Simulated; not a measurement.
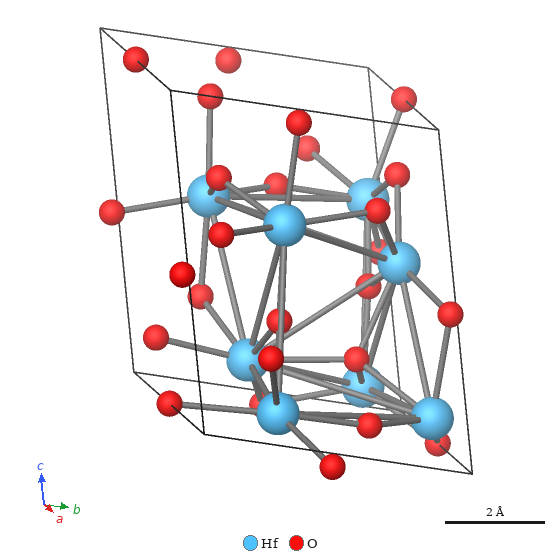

An orthographic ball-and-stick view of the structure, slightly off an axis. The wireframe shows the supercell. The host is HfO$_{2}$, in a cell of 24 sites, and the cell carries a charge of +2.

Question: Name the defect and give its surroundings.

Answer: An oxygen vacancy. Around the empty site lie four Hf and four O at about 2.2 to 2.5 Å.

All computed values are from DFT PBEsol, scalar-relativistic, plane waves, PAW. Settings: plane-wave cutoff 420 eV, a 2×2×2 mesh of k-points, Gaussian smearing of 0.02 eV, collinear spins.

Question: Does the defect leave unpaired spin?

Answer: No net moment.

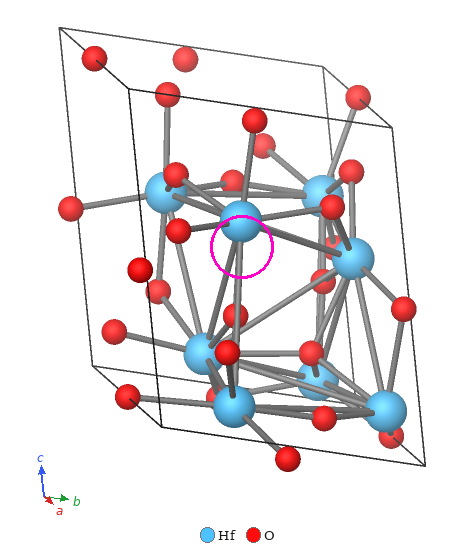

The same cell with a ring at the defect's site.

The atoms were relaxed in the host's cell with DFT PBEsol, scalar-relativistic, plane waves, PAW.

Time and hardware: the PBEsol relaxation behind this (23 atoms in its input) took 54 s on 8 threads of Arm Neoverse V2, with a peak memory of 2 GiB. The machine was shared, and the program was a development build.
